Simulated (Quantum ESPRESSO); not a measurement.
Run report: F, relaxation of cell and atoms (part 1 of 3)

- system: F (P1, 4 atoms in the cell)
- method: Kohn-Sham DFT of a periodic cell, PBEsol with D2, GBRV 1.5 PBEsol, no spin polarisation (Quantum ESPRESSO 7.5)

The structure derives from an entry of the Crystallography Open Database. The run did not end well.

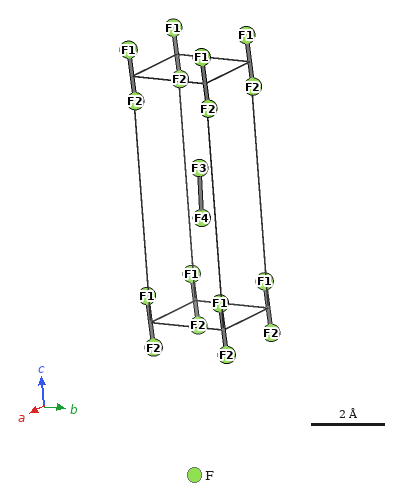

Figure 1. The structure (ball-and-stick view of the reduced cell, seen slightly off an axis; atoms are numbered from 1 in the order of the input). An atom can appear more than once, as a periodic image.

**The input**
```
&CONTROL
  calculation = 'vc-relax'
  prefix = 'pwscf'
  outdir = './tmp'
  pseudo_dir = './pseudo'
  tprnfor = .true.
  tstress = .true.
  disk_io = 'low'
  nstep = 40
  forc_conv_thr = 0.0004
  etot_conv_thr = 1d-05
/
&SYSTEM
  ibrav = 0
  nat = 4
  ntyp = 1
  ecutwfc = 45
  ecutrho = 360
  nbnd = 21
  occupations = 'smearing'
  smearing = 'gaussian'
  degauss = 0.01469973
  vdw_corr = 'grimme-d2'
/
&ELECTRONS
  conv_thr = 8d-10
  electron_maxstep = 120
  mixing_beta = 0.5
/
&IONS
  ion_dynamics = 'bfgs'
/
&CELL
  cell_dynamics = 'bfgs'
  press = 0
  press_conv_thr = 0.3
/
ATOMIC_SPECIES
F     18.9984 f_pbesol_v1.4.uspp.F.UPF
CELL_PARAMETERS angstrom
   2.7500000000   -1.6400000000    0.0000000000
   2.7500000000    1.6400000000    0.0000000000
  -1.5360100000    0.0000000000    7.1200200000
ATOMIC_POSITIONS crystal
F      0.0570195200    0.0585686700    0.1011471100
F      0.9519176300    0.9526674200    0.9046811300
F      0.4945462500    0.4851943300    0.5988457800
F      0.4965166000    0.5035695800    0.3953259800
K_POINTS automatic
5 5 2 0 0 0
```

Launch command:
```bash
OMP_NUM_THREADS=1 pw.x -in pw.in > pw.out
```

**Log**
```
This program is part of the open-source Quantum ESPRESSO suite
     for quantum simulation of materials; please cite
         "P. Giannozzi et al., J. Phys.:Condens. Matter 21 395502 (2009);
         "P. Giannozzi et al., J. Phys.:Condens. Matter 29 465901 (2017);
         "P. Giannozzi et al., J. Chem. Phys. 152 154105 (2020);
          URL
     in publications or presentations arising from this work. More details at

     G-vector sticks info
     --------------------
     sticks:   dense  smooth     PW     G-vecs:    dense   smooth      PW
     Sum         929     455    151                50027    17643    3159

     Using Slab Decomposition

     bravais-lattice index     =            0
     lattice parameter (alat)  =       6.0507  a.u.
     unit-cell volume          =     433.3955 (a.u.)^3
     number of atoms/cell      =            4
     number of atomic types    =            1
     number of electrons       =        28.00
     number of Kohn-Sham states=           21
     kinetic-energy cutoff     =      45.0000  Ry
     charge density cutoff     =     360.0000  Ry
     scf convergence threshold =      8.0E-10
     mixing beta               =       0.5000
     number of iterations used =            8  plain     mixing
     energy convergence thresh.=      1.0E-05
     force convergence thresh. =      4.0E-04
     press convergence thresh. =      3.0E-01
     Exchange-correlation= SLA  PW   PSX  PSC
                           (   1   4  10   8   0   0   0)
     nstep                     =           40

     celldm(1)=   6.050695  celldm(2)=   0.000000  celldm(3)=   0.000000
     celldm(4)=   0.000000  celldm(5)=   0.000000  celldm(6)=   0.000000

     crystal axes: (cart. coord. in units of alat)
               a(1) = (   0.858868  -0.512197   0.000000 )
               a(2) = (   0.858868   0.512197   0.000000 )
               a(3) = (  -0.479720   0.000000   2.223693 )

     reciprocal axes: (cart. coord. in units 2 pi/alat)
               b(1) = (  0.582162 -0.976186  0.125590 )
               b(2) = (  0.582162  0.976186  0.125590 )
               b(3) = ( -0.000000  0.000000  0.449702 )

     PseudoPot. # 1 for F  read from file:
     f_pbesol_v1.4.uspp.F.UPF
     Pseudo is Ultrasoft, Zval =  7.0
     Generated by new atomic code, or converted to UPF format
     Using radial grid of  799 points,  4 beta functions with:
                l(1) =   0
                l(2) =   0
                l(3) =   1
                l(4) =   1
     Q(r) pseudized with  8 coefficients,  rinner =    0.950   0.950   0.950

     atomic species   valence    mass     pseudopotential
     F                 7.00    18.99840     F ( 1.00)

     No symmetry found

   Cartesian axes

     site n.     atom                  positions (alat units)
         1        F      tau(   1) = (   0.0507527   0.0007935   0.2249201  )
         2        F      tau(   2) = (   1.2017932   0.0003840   2.0117329  )
         3        F      tau(   3) = (   0.5541894  -0.0047900   1.3316491  )
         4        F      tau(   4) = (   0.6692960   0.0036125   0.8790835  )

     -------------------------------------------------
     Parameters for Dispersion (Grimme-D2) Correction:
     -------------------------------------------------
       atom      VdW radius       C_6

        F          2.432         26.018

     number of k points=    26  Gaussian smearing, width (Ry)=  0.0147
                       cart. coord. in units 2pi/alat
        k(    1) = (   0.0000000   0.0000000   0.0000000), wk =   0.0400000
        k(    2) = (   0.0000000   0.0000000  -0.2248512), wk =   0.0400000
        k(    3) = (   0.1164324   0.1952372   0.0251181), wk =   0.0800000
        k(    4) = (   0.1164324   0.1952372  -0.1997331), wk =   0.0800000
        k(    5) = (   0.2328647   0.3904744   0.0502362), wk =   0.0800000
        k(    6) = (   0.2328647   0.3904744  -0.1746150), wk =   0.0800000
        k(    7) = (   0.2328647   0.0000000   0.0502362), wk =   0.0800000
        k(    8) = (   0.2328647   0.0000000  -0.1746150), wk =   0.0800000
        k(    9) = (   0.3492971   0.1952372   0.0753543), wk =   0.0800000
        k(   10) = (   0.3492971   0.1952372  -0.1494969), wk =   0.0800000
        k(   11) = (  -0.1164324  -0.5857116  -0.0251181), wk =   0.0800000
        k(   12) = (  -0.1164324  -0.5857116  -0.2499693), wk =   0.0800000
        k(   13) = (   0.0000000  -0.3904744   0.0000000), wk =   0.0800000
        k(   14) = (   0.0000000  -0.3904744  -0.2248512), wk =   0.0800000
        k(   15) = (   0.4657295   0.0000000   0.1004723), wk =   0.0800000
        k(   16) = (   0.4657295   0.0000000  -0.1243789), wk =   0.0800000
        k(   17) = (   0.0000000  -0.7809488   0.0000000), wk =   0.0800000
        k(   18) = (   0.0000000  -0.7809488  -0.2248512), wk =   0.0800000
        k(   19) = (  -0.1164324   0.1952372  -0.0251181), wk =   0.0800000
        k(   20) = (  -0.1164324   0.1952372   0.1997331), wk =   0.0800000
        k(   21) = (  -0.2328647   0.3904744  -0.0502362), wk =   0.0800000
        k(   22) = (  -0.2328647   0.3904744   0.1746150), wk =   0.0800000
        k(   23) = (  -0.3492971   0.1952372  -0.0753543), wk =   0.0800000
        k(   24) = (  -0.3492971   0.1952372   0.1494969), wk =   0.0800000
        k(   25) = (   0.1164324  -0.5857116   0.0251181), wk =   0.0800000
        k(   26) = (   0.1164324  -0.5857116   0.2499693), wk =   0.0800000

     Dense  grid:    50027 G-vectors     FFT dimensions: (  40,  40,  90)

     Smooth grid:    17643 G-vectors     FFT dimensions: (  25,  25,  60)

     Initial potential from superposition of free atoms
     Starting wfcs are   16 randomized atomic wfcs +    5 random wfcs

     Self-consistent Calculation

     iteration #  1     ecut=    45.00 Ry     beta= 0.50
     Davidson diagonalization with overlap
     ethr =  1.00E-02,  avg # of iterations =  6.2

     Threshold (ethr) on eigenvalues was too large:
     Diagonalizing with lowered threshold

     Davidson diagonalization with overlap
     ethr =  9.27E-04,  avg # of iterations =  1.0

     total energy              =    -193.43689373 Ry
     estimated scf accuracy    <       0.25880529 Ry

     iteration #  2     ecut=    45.00 Ry     beta= 0.50
     Davidson diagonalization with overlap
     ethr =  9.24E-04,  avg # of iterations =  1.0

     total energy              =    -193.42527997 Ry
     estimated scf accuracy    <       0.04572279 Ry

     iteration #  3     ecut=    45.00 Ry     beta= 0.50
     Davidson diagonalization with overlap
     ethr =  1.63E-04,  avg # of iterations =  1.9

     total energy              =    -193.42682922 Ry
     estimated scf accuracy    <       0.00096700 Ry

     iteration #  4     ecut=    45.00 Ry     beta= 0.50
     Davidson diagonalization with overlap
     ethr =  3.45E-06,  avg # of iterations =  5.3

     total energy              =    -193.42684476 Ry
     estimated scf accuracy    <       0.00030665 Ry

     iteration #  5     ecut=    45.00 Ry     beta= 0.50
     Davidson diagonalization with overlap
     ethr =  1.10E-06,  avg # of iterations =  1.4

     total energy              =    -193.42690670 Ry
     estimated scf accuracy    <       0.00006994 Ry

     iteration #  6     ecut=    45.00 Ry     beta= 0.50
     Davidson diagonalization with overlap
     ethr =  2.50E-07,  avg # of iterations =  1.0

     total energy              =    -193.42691598 Ry
     estimated scf accuracy    <       0.00000181 Ry

     iteration #  7     ecut=    45.00 Ry     beta= 0.50
     Davidson diagonalization with overlap
     ethr =  6.48E-09,  avg # of iterations =  1.0

     total energy              =    -193.42691602 Ry
     estimated scf accuracy    <       0.00000037 Ry

     iteration #  8     ecut=    45.00 Ry     beta= 0.50
     Davidson diagonalization with overlap
     ethr =  1.34E-09,  avg # of iterations =  1.0

     total energy              =    -193.42691609 Ry
     estimated scf accuracy    <       0.00000001 Ry

     iteration #  9     ecut=    45.00 Ry     beta= 0.50
     Davidson diagonalization with overlap
     ethr =  4.44E-11,  avg # of iterations =  2.0

     total energy              =    -193.42691609 Ry
     estimated scf accuracy    <          8.3E-10 Ry

     iteration # 10     ecut=    45.00 Ry     beta= 0.50
     Davidson diagonalization with overlap
     ethr =  2.97E-12,  avg # of iterations =  2.0

     End of self-consistent calculation

          k = 0.0000 0.0000 0.0000 (  2235 PWs)   bands (ev):

   -28.4168 -27.4590 -22.5643 -22.1532 -10.2125  -9.2484  -6.9644  -6.8989
    -6.4256  -6.4089  -3.9876  -3.9363  -3.7996  -3.7058  -1.7619  -0.4393
     5.5402   7.6518   8.8201  15.1923  15.3300

          k = 0.0000 0.0000-0.2249 (  2228 PWs)   bands (ev):

   -28.4141 -27.4641 -22.4776 -22.2415  -9.9733  -9.5232  -6.9514  -6.8920
    -6.4469  -6.4045  -3.9307  -3.8793  -3.8157  -3.8046  -1.5045  -0.7006
     6.2271   6.3979  11.0298  11.2301  18.5890

          k = 0.1164 0.1952 0.0251 (  2218 PWs)   bands (ev):

   -28.3859 -27.4272 -22.5154 -22.1543 -10.1336  -9.3088  -7.2326  -6.9688
    -6.7313  -6.4717  -4.1107  -3.9884  -3.9239  -3.8117  -1.6136  -0.4739
     6.5272   8.5826   9.5235  14.9627  15.1329

          k = 0.1164 0.1952-0.1997 (  2223 PWs)   bands (ev):

   -28.3842 -27.4305 -22.4558 -22.2150  -9.9553  -9.5006  -7.2485  -6.9741
    -6.7490  -6.4608  -4.0835  -3.9955  -3.9295  -3.7749  -1.4705  -0.6476
     7.0745   7.4100  11.4317  12.1891  15.3054

          k = 0.2329 0.3905 0.0502 (  2202 PWs)   bands (ev):

   -28.3355 -27.3752 -22.4265 -22.1655  -9.9611  -9.4588  -7.6485  -7.1891
    -7.0486  -6.5615  -4.3270  -4.2653  -3.9815  -3.8765  -1.4050  -0.5413
     8.8377  10.6071  11.3221  11.9396  13.2266

          k = 0.2329 0.3905-0.1746 (  2210 PWs)   bands (ev):

   -28.3354 -27.3755 -22.4201 -22.1722  -9.9215  -9.4636  -7.7144  -7.2352
    -7.0518  -6.5319  -4.3604  -4.1461  -4.0637  -3.7696  -1.4297  -0.5828
     9.2222   9.6561  11.9845  12.2914  13.0585

          k = 0.2329 0.0000 0.0502 (  2223 PWs)   bands (ev):

   -28.3816 -27.4217 -22.5180 -22.1507 -10.1401  -9.2941  -7.2168  -7.0424
    -6.7298  -6.4968  -4.0945  -4.0411  -3.9349  -3.7182  -1.6448  -0.4706
     6.5968   8.4218   9.7202  14.8328  15.4384

          k = 0.2329 0.0000-0.1746 (  2233 PWs)   bands (ev):

   -28.3800 -27.4249 -22.4595 -22.2103  -9.9662  -9.4908  -7.2115  -7.0255
    -6.7359  -6.5245  -4.1019  -3.9227  -3.9202  -3.8278  -1.4734  -0.6387
     6.9718   7.5952  11.0927  12.5543  15.3256

          k = 0.3493 0.1952 0.0754 (  2209 PWs)   bands (ev):

   -28.3397 -27.3776 -22.4532 -22.1526 -10.0228  -9.3811  -7.5372  -7.1894
    -7.0138  -6.6423  -4.2662  -4.2001  -3.9625  -3.8501  -1.4896  -0.5135
     8.2921   9.7661  11.2065  13.1083  13.7679

          k = 0.3493 0.1952-0.1495 (  2209 PWs)   bands (ev):

   -28.3391 -27.3788 -22.4281 -22.1782  -9.9328  -9.4718  -7.5440  -7.1570
    -7.0739  -6.6411  -4.2099  -4.1897  -3.9632  -3.8717  -1.4289  -0.5901
     8.4825   9.2989  11.9242  13.2886  13.4419

          k =-0.1164-0.5857-0.0251 (  2205 PWs)   bands (ev):

   -28.3179 -27.3561 -22.4036 -22.1634  -9.9074  -9.4873  -7.6266  -7.3015
    -7.1340  -6.7868  -4.3478  -4.2606  -4.0692  -3.9265  -1.3719  -0.5532
    10.3811  10.6096  12.2267  12.2855  12.8551

          k =-0.1164-0.5857-0.2500 (  2196 PWs)   bands (ev):

   -28.3179 -27.3560 -22.4050 -22.1621  -9.9031  -9.4630  -7.6805  -7.3179
    -7.1521  -6.7656  -4.3623  -4.1474  -4.1359  -3.8756  -1.4065  -0.5685
    10.5113  10.8851  11.4595  11.7384  13.5584

          k = 0.0000-0.3905 0.0000 (  2199 PWs)   bands (ev):

   -28.3467 -27.3873 -22.4462 -22.1600 -10.0045  -9.4129  -7.4589  -7.1526
    -6.9971  -6.6575  -4.2356  -4.1807  -4.0566  -3.8665  -1.4436  -0.5239
     8.1186  10.2521  10.5771  12.9687  14.2973

          k = 0.0000-0.3905-0.2249 (  2216 PWs)   bands (ev):

   -28.3461 -27.3885 -22.4222 -22.1844  -9.9213  -9.4780  -7.5124  -7.2257
    -6.9360  -6.6543  -4.2847  -4.1229  -4.0129  -3.8282  -1.4285  -0.5977
     8.6778   8.8709  12.8534  12.9573  13.2499

          k = 0.4657 0.0000 0.1005 (  2201 PWs)   bands (ev):

   -28.3245 -27.3599 -22.4472 -22.1422 -10.0133  -9.3617  -7.7136  -7.1909
    -7.1669  -6.6069  -4.4218  -4.1301  -4.0350  -3.7386  -1.5116  -0.5087
     9.0773  10.0518  11.9117  12.1504  12.7241

          k = 0.4657 0.0000-0.1244 (  2200 PWs)   bands (ev):

   -28.3238 -27.3613 -22.4178 -22.1722  -9.9201  -9.4823  -7.6608  -7.2111
    -7.1410  -6.6490  -4.3035  -4.1948  -3.9668  -3.8862  -1.4063  -0.5810
     9.0584  10.1600  11.5261  12.6450  13.0212

          k = 0.0000-0.7809 0.0000 (  2214 PWs)   bands (ev):

   -28.3111 -27.3466 -22.4182 -22.1473  -9.9496  -9.4150  -7.6920  -7.3301
    -7.1668  -6.7990  -4.3986  -4.2319  -4.0187  -3.8842  -1.4370  -0.5313
    10.5394  10.9142  11.3773  12.2151  12.8711

          k = 0.0000-0.7809-0.2249 (  2196 PWs)   bands (ev):

   -28.3108 -27.3472 -22.4034 -22.1623  -9.9008  -9.4769  -7.6462  -7.3293
    -7.1823  -6.8298  -4.2804  -4.2647  -4.0058  -3.9821  -1.3924  -0.5670
    10.5148  10.7188  11.9194  12.1357  13.1828

          k =-0.1164 0.1952-0.0251 (  2218 PWs)   bands (ev):
```

The PBEsol+D2 cell relaxation behind this (4 atoms in its input) lasted 7.9 min of wall time on one thread of Intel Xeon Platinum 8488C (Sapphire Rapids). The host was shared with other jobs.
